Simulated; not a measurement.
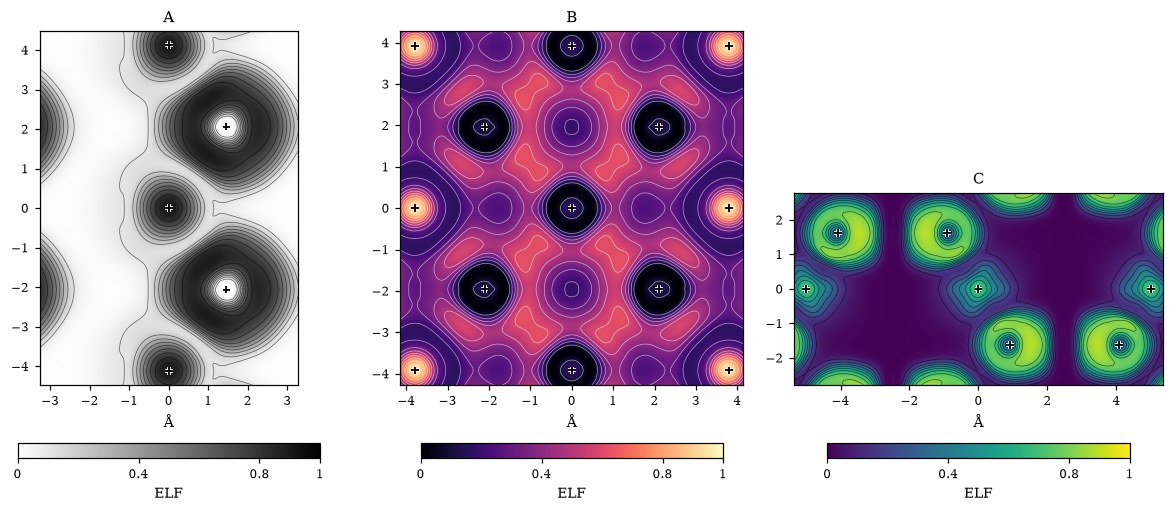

The ELF of 3 systems, each on a plane through atoms (crosses mark nuclei in the plane).

These are results of DFT r2SCAN, scalar-relativistic, plane waves, PAW, not measurements.

System 1: NiO$_{2}$, the (110) plane of the conventional cell. Space group P6₃/mmc; a cell that goes back to a database of computed crystals (as listed there, or changed since), not necessarily the ambient phase; computed pressure about −2 GPa in this cell; computed without spin polarisation.

System 2: MnS, the (011) plane of the conventional cell. Space group F-43m; changed on purpose from its base cell (volume × 1.10); computed pressure about −5 GPa in this cell; spin-polarised.

```
Mn S
1.0
     5.82899    0.00000    0.00000
     0.00000    0.00000   -5.82899
     0.00000    5.82899    0.00000
Mn S
4 4
Cartesian
  2.9145 0.0000 -2.9145
  0.0000 2.9145 -2.9145
  0.0000 0.0000 0.0000
  2.9145 2.9145 0.0000
  1.4572 1.4572 -4.3717
  4.3717 4.3717 -4.3717
  4.3717 1.4572 -1.4572
  1.4572 4.3717 -1.4572
```

System 3: Al$_{3}$Cu, the (110) plane of the conventional cell. Space group P4/mmm; a cell that goes back to a database of computed crystals (as listed there, or changed since), not necessarily the ambient phase; computed without spin polarisation.

**Which map belongs to which system?**

Panel A is system 2, MnS: the plane holds Mn and S. Mn–S (2.52 Å): the ELF peaks at about 0.90 in the valence shell of S, 0.8 Å from its nucleus, and is about 0.50 at the midpoint. Panel B is system 3, Al$_{3}$Cu: the plane holds Al and Cu. Al–Cu (2.59 Å): the ELF is about 0.45 at the midpoint. Panel C is system 1, NiO$_{2}$: the plane holds Ni and O. Ni–O (1.86 Å): the ELF peaks at about 0.85 in the valence shell of O, 0.7 Å from its nucleus, and is about 0.30 at the midpoint.

Wall-clock times: r2SCAN cell relaxation (4 atoms), 41 s on one thread of AMD EPYC 9R45 (Zen 5); r2SCAN single point (2 runs, 2 to 6 atoms), 51 to 73 s each on one thread of Intel Xeon at 2.5 GHz (Skylake/Cascade Lake). Launch command: `dft run input.yaml --threads 1 --pin off --max-ram 2560MiB --backend cpu --events-out ev --progress --plain --runs-dir out`. Each time covers all that its run computed. The hosts were shared, so the times are rough. The program was a development build.
